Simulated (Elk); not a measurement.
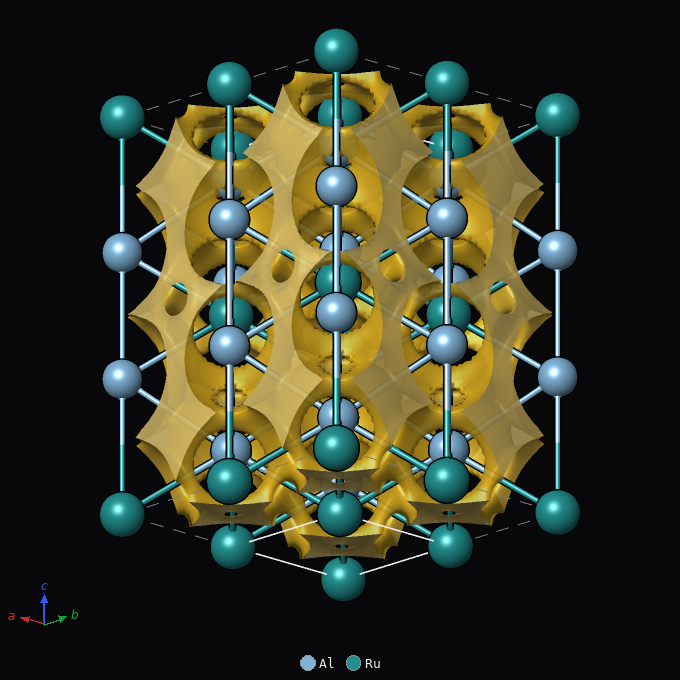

The yellow surface encloses the points that the centre of a probe sphere of radius 0.10 Å can occupy in Al2Ru (I4/mmm, No. 139), computed on a grid of about 0.13 Å (2×2×1 cells shown, view from a free direction; pale faces close the region where the box cuts it).

The atoms' radii are covalent radii (Cordero): Al 1.21 Å, Ru 1.46 Å.

Origin of the cell: the input geometry of an electronic-structure calculation (not necessarily at equilibrium).

```cif
data_structure
_symmetry_space_group_name_H-M 'I4/mmm'
_symmetry_Int_Tables_number 139
_cell_length_a 3.1208
_cell_length_b 3.1208
_cell_length_c 8.4436
_cell_angle_alpha 90.000
_cell_angle_beta 90.000
_cell_angle_gamma 90.000
_cell_volume 82.24
loop_
_atom_site_label
_atom_site_type_symbol
_atom_site_symmetry_multiplicity
_atom_site_Wyckoff_symbol
_atom_site_fract_x
_atom_site_fract_y
_atom_site_fract_z
_atom_site_occupancy
Al1 Al 4 e 0.50000 0.50000 0.15920 1
Ru1 Ru 2 a 0.00000 0.00000 0.00000 1
```

Describe the connectivity of the accessible space.

Where they connect, they form a three-dimensional network.

What share of the cell can the probe's centre reach?

About 19 % of the volume (16 Å³ of 82.2 Å³).

Give the largest included and the largest free sphere.

The largest sphere that fits anywhere has a diameter of 1.06 Å; the largest that can travel through the crystal, about 0.6 Å.

How does the connectivity change as the probe shrinks?

Below a radius of about 0.28 Å the space forms a two-dimensional network in layers parallel to (001). Below a radius of about 0.22 Å the space forms a three-dimensional network. These are grid estimates, good to about 0.05 Å.

Run time: the calculation behind this (3 atoms in its input) took 3.6 min on one thread (processor not recorded).
